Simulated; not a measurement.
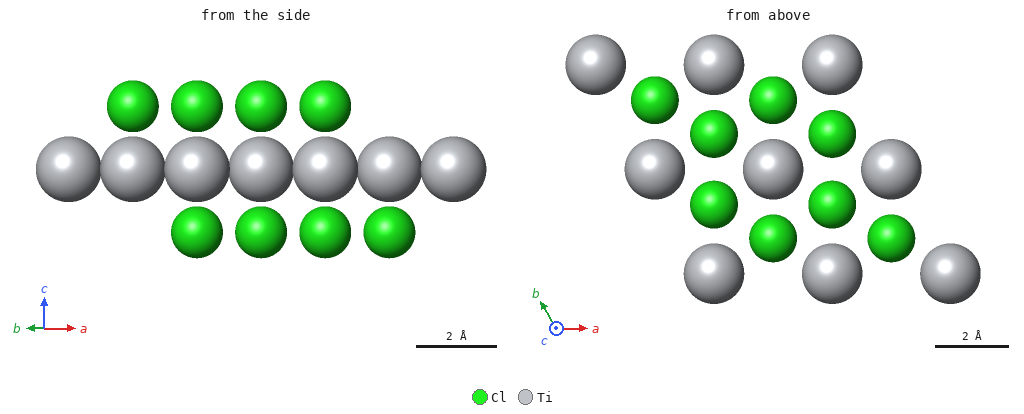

A spheres-only picture of a periodic sheet, seen from the side and from above. The surface normal points up in side views; the vacuum is left out. 2×2 cells are drawn in the plane, with atoms at the edges repeated.

The cell holds 1 Ti, 2 Cl.

> Are the two faces alike, and what ends them?

The top face ends in Cl, the bottom face in Cl. The two faces are alike.

> How thick is it?

About 3.2 Å from the lowest to the highest atom.

> What is the stacking of atomic planes, top to bottom?

Three planes: Cl / Ti / Cl.

The structure was taken from a structure based on an entry of the Crystallography Open Database, from which a slab or single sheet was cut. The cell was then strained or its atoms displaced on purpose. The atoms were relaxed in a fixed cell with DFT PBE+D3(BJ), scalar-relativistic, plane waves, PAW.

The PBE+D3(BJ) relaxation behind this (3 atoms in its input) took 38 s of wall time on 2 threads (processor not recorded). The program was a development build.
